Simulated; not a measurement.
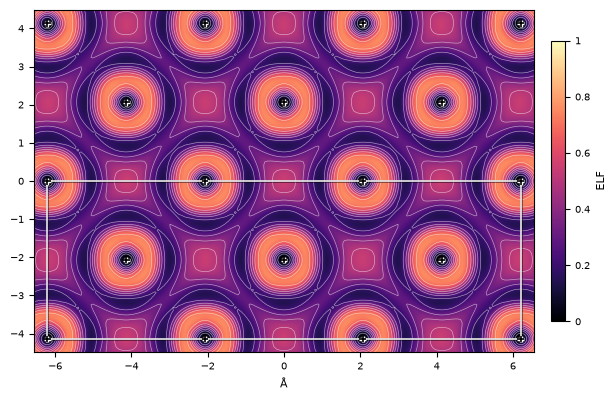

The ELF on a plane through atoms (crosses mark nuclei in the plane).

These are results of DFT LDA, scalar-relativistic, plane waves, PAW, not measurements.

Candidates:
A. Ta, a = 2.93 Å, b = 2.93 Å, c = 12.42 Å, α = 90.00°, β = 90.00°, γ = 90.00°. Space group Fm-3m; PAW files of the earlier set (soft_1).
B. InGaAs2, a = 4.11 Å, b = 4.11 Å, c = 20.22 Å, α = 90.00°, β = 90.00°, γ = 120.00°. Space group R3m; a cell that goes back to a database of computed crystals (as listed there, or changed since), not necessarily the ambient phase; PAW files of the earlier set (soft_1).

Which candidate gave the map?

Candidate A: Ta on the (110) plane of the calculation cell, which holds Ta. Ta–Ta (2.93 Å): the ELF is about 0.30 at the midpoint (no localised pair shows between them).

Wall time of the runs: LDA single point (6 atoms), 32 s; LDA cell relaxation (4 atoms), 8.1 min. They ran on 2 threads of Arm Neoverse N1. This isn't a like-for-like benchmark. The hosts were shared with other jobs. The program was a development build.
